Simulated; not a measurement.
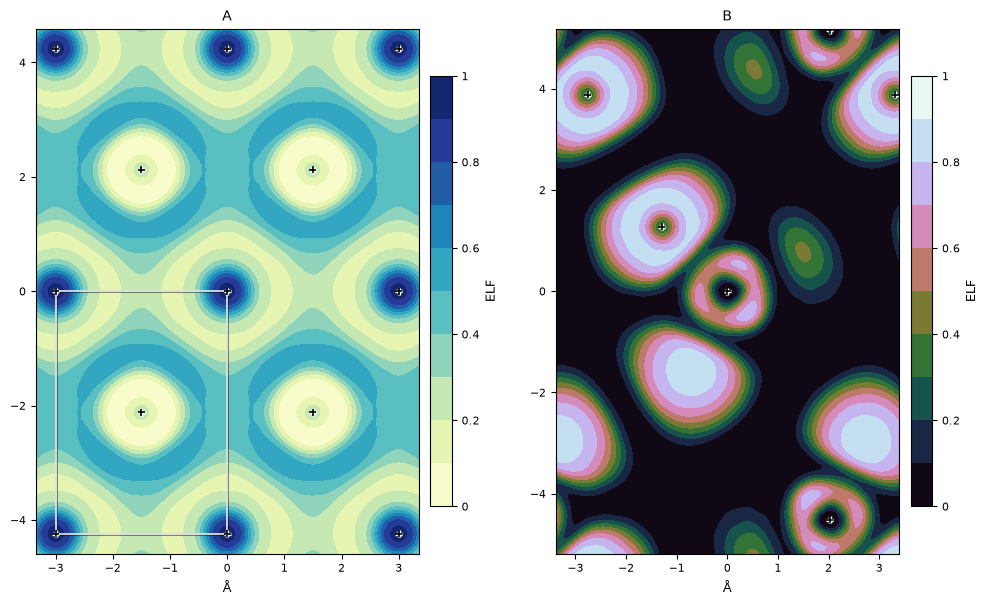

The ELF of 2 systems, each on a plane through atoms (crosses mark nuclei in the plane).

Computed with an electronic-structure code, Kohn-Sham DFT of a periodic cell, PBEsol, built-in PAW.

System 1: TiO2, the (110) plane of the conventional cell. Space group P3₁21; a cell that goes back to a database of computed crystals (as listed there, or changed since), not necessarily the ambient phase.

```yaml
crystal:
  lattice:
    - [5.58222, 0.00000, 0.00000]
    - [-2.79111, 4.83435, 0.00000]
    - [0.00000, 0.00000, 6.08247]
  atoms:
    - { symbol: Ti, position: [0.46694, 0.00000, 0.33333] }
    - { symbol: Ti, position: [0.00000, 0.46694, 0.66667] }
    - { symbol: Ti, position: [0.53306, 0.53306, 0.00000] }
    - { symbol: O, position: [0.58107, 0.85143, 0.12066] }
    - { symbol: O, position: [0.72963, 0.14857, 0.54600] }
    - { symbol: O, position: [0.27037, 0.41893, 0.78733] }
    - { symbol: O, position: [0.85143, 0.58107, 0.87934] }
    - { symbol: O, position: [0.14857, 0.72963, 0.45400] }
    - { symbol: O, position: [0.41893, 0.27037, 0.21267] }
```

System 2: AlCu, the (11̄0) plane of the conventional cell. Space group Pm-3m; a cell that goes back to a database of computed crystals (as listed there, or changed since), not necessarily the ambient phase.

```cif
data_structure
_symmetry_space_group_name_H-M 'P 1'
_symmetry_Int_Tables_number 1
_cell_length_a 2.9975
_cell_length_b 2.9975
_cell_length_c 2.9975
_cell_angle_alpha 90.000
_cell_angle_beta 90.000
_cell_angle_gamma 90.000
_cell_volume 26.93
loop_
_atom_site_label
_atom_site_type_symbol
_atom_site_fract_x
_atom_site_fract_y
_atom_site_fract_z
_atom_site_occupancy
Cu1 Cu 0.50000 0.50000 0.50000 1
Al1 Al 0.00000 0.00000 0.00000 1
```

Q: Match each panel to its system.

A: Panel A is system 2, AlCu: the plane holds Cu and Al. Al–Cu (2.60 Å): the ELF is about 0.45 at the midpoint. Panel B is system 1, TiO2: the plane holds Ti and O. Ti–O (1.82 Å): the ELF peaks at about 0.80 in the valence shell of O, 0.6 Å from its nucleus, and is about 0.25 at the midpoint: no localised pair shows between them.

Of two timed runs behind this (inputs of 2 to 9 atoms), the shorter needed 0.7 s of wall time and the longer 11 s, on 2 to 4 threads of Intel Xeon Platinum 8259CL (Skylake/Cascade Lake) or Intel Xeon Platinum 8488C (Sapphire Rapids). Of these: PBEsol band structure, 11 s on 4 threads. Launch command of the longer: `dft run input.yaml --threads 4 --pin off --max-ram 11264MiB --backend cpu --events-out ev --progress --plain --runs-dir out`. The hosts were shared, so the times are rough. The program was a development build.
